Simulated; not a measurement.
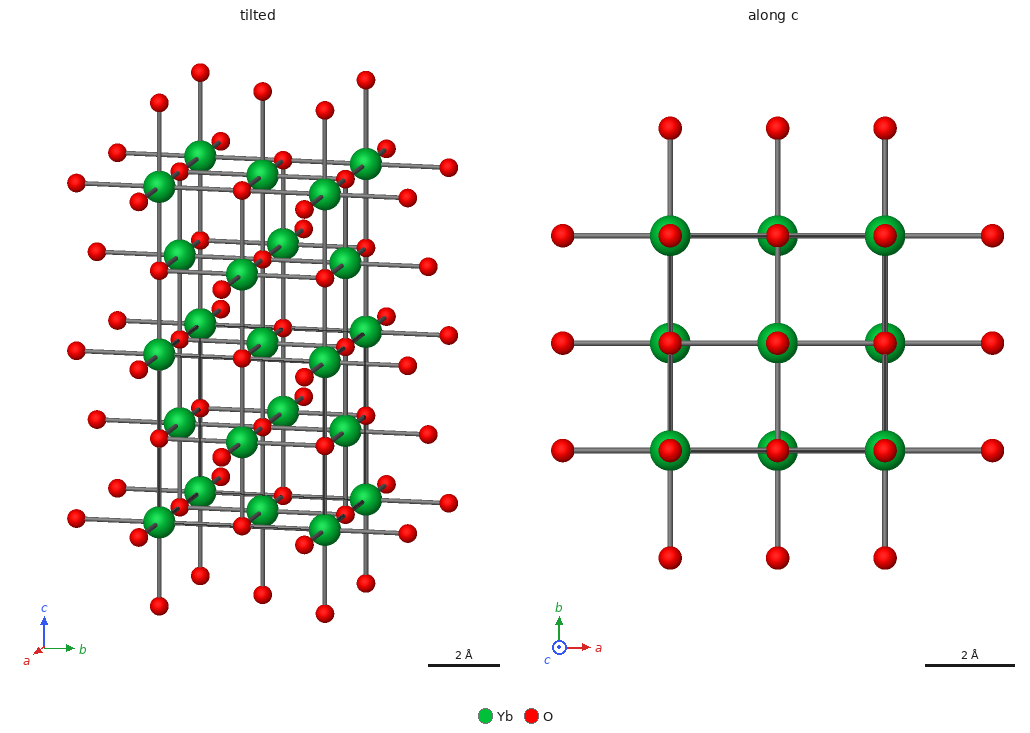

Drawn in the ball-and-stick manner and seen slightly off an axis and along the c axis. A block of 1×1×2 cells is shown, with one conventional unit cell in solid outline. Some neighbours outside the box are added. Cell: a = 4.860 Å, b = 4.860 Å, c = 4.860 Å, α = 90.00°, β = 90.00°, γ = 90.00°.

Summary of the structure:

Its composition is YbO. Space group: Fm-3m (No. 225). Lattice: face-centred cubic. Prototype: rock salt (NaCl type). Cell content 4 Yb, 4 O; Z = 4. The coordination shell of Yb holds six O in an octahedral arrangement at about 2.4 Å. About every O there are six Yb in an octahedral arrangement at about 2.4 Å. The bonds build a three-dimensional framework.

It goes back to a structure as deposited in the Crystallography Open Database. Earlier steps of the study, as a rule a relaxation of our own, may have changed the cell and positions, so they can lie some per cent off the listed ones. It was run through an electronic-structure code as a DFT input.

Cost: the run behind this (4 atoms in its input) took 94 s of wall time on 4 threads of Intel Xeon at 2.5 GHz (Skylake/Cascade Lake), with a peak memory of 1.1 GiB. The host was shared, so the time is rough. The program was a development build.
